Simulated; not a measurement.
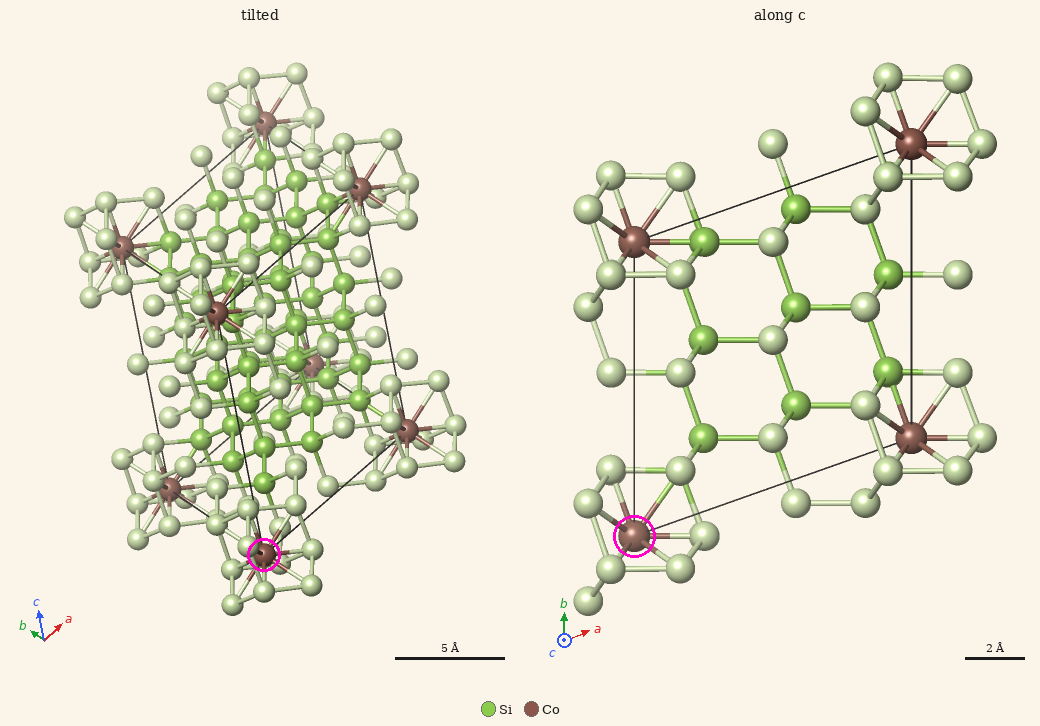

Ball-and-stick drawing of the structure, looking slightly off an axis and along the c axis. One simulation cell is framed, with atoms on its boundary repeated. Bonds that leave the box are completed with the atoms at their other ends, in fainter colours.

The composition is CoSi$_{54}$.

Question: Does the bonding give isolated units, chains, sheets or a framework?

Answer: The bonds build a three-dimensional framework.

Question: What element is marked by the ring, and how is it coordinated?

Answer: It is the only cobalt atom in the cell, bonded to ten Si at about 2.4 to 2.7 Å.

Source of the structure: a structure listed in the Materials Project, repeated into a supercell with a point defect put in. Later steps of the study changed the cell or its atoms. The atoms were relaxed in a fixed cell with the program, DFT PBE, scalar-relativistic, plane waves, PAW.

Run time: the PBE relaxation behind this (55 atoms in its input) took 11 min (wall time) on 8 threads of AMD EPYC 7R43 (Zen 3), with a peak memory of 8.8 GiB. The host was shared with other jobs. The program was a development build.
